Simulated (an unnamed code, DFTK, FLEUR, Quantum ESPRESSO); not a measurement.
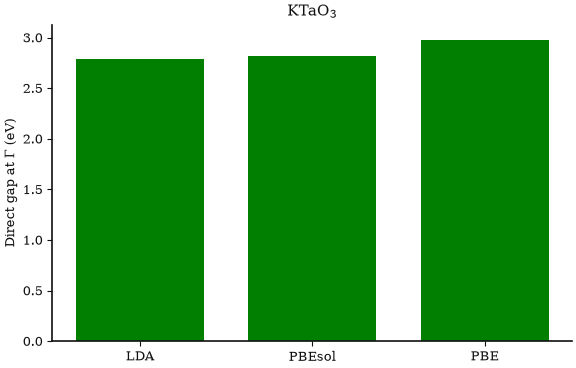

Direct gap at Γ, by several methods on one cell of cubic perovskite-type KTaO3, space group Pm-3m, 5 atoms in the cell; cubic a = 3.907 Å. All runs are without spin-orbit coupling and carry no moments. The cell is at 19 GPa in PBE. The smallest gap is indirect or lies off these points.

| method | program | Γ (eV) |
| --- | --- | --- |
| LDA | Quantum ESPRESSO | 2.79 |
| PBEsol | unnamed-code LAPW | 2.82 |
| PBE | DFTK | 2.98 |

> What does SCAN give? It was run as: SCAN, all-electron, 7×7×7 k mesh, Fermi-Dirac smearing of 0.05 eV (FLEUR).

A meta-GGA of this kind opens the gap over the LDA and GGA values shown, the highest of which is 2.98 eV (PBE) at Γ. SCAN gives 3.36 eV at Γ, which is +0.38 eV from PBE at Γ.

> How do the methods rank at Γ?

From low to high: LDA 2.79, PBEsol 2.82, PBE 2.98, SCAN 3.36 eV. Too close to rank are LDA against PBEsol (different programs, potentials and cutoffs).

Settings. LDA: GBRV 1.5 LDA, 7×7×7 k mesh, 762 eV cutoff, Fermi-Dirac smearing of 0.05 eV (Quantum ESPRESSO). PBEsol: all-electron LAPW, 7×7×7 k mesh, Fermi-Dirac smearing of 0.05 eV (unnamed code). PBE: dojo.nc.sr.pbe.v0_4_1.standard.upf (PBE), 7×7×7 k mesh, 1143 eV cutoff, Fermi-Dirac smearing of 0.05 eV (DFTK 0.8.2).

These are four of the 6 methods that were run on this cell. The runs come from different programs, which adds differences of its own. Spin-orbit coupling is left out, which matters for Ta. LDA, GGA and most meta-GGA functionals understate gaps. SCAN: the meta-GGA is that of a development version, with a GGA for the radial functions and cores and without core tails. Over all k points computed the smallest gap is 2.26 eV in LDA, 2.33 eV in PBEsol, 2.44 eV in PBE and 2.81 eV in SCAN, from the valence top at (0.429, 0.429, 0.429) in reduced coordinates to the conduction bottom at Γ, and a mesh with an odd division can miss a smaller one.

Wall-clock with 5 atoms in the input: PBEsol single point in the unnamed code, 17 s on 4 threads (time covers all that its run computed). The hosts were shared with other jobs. The unnamed code was a development build. The version of Quantum ESPRESSO was 7.5.
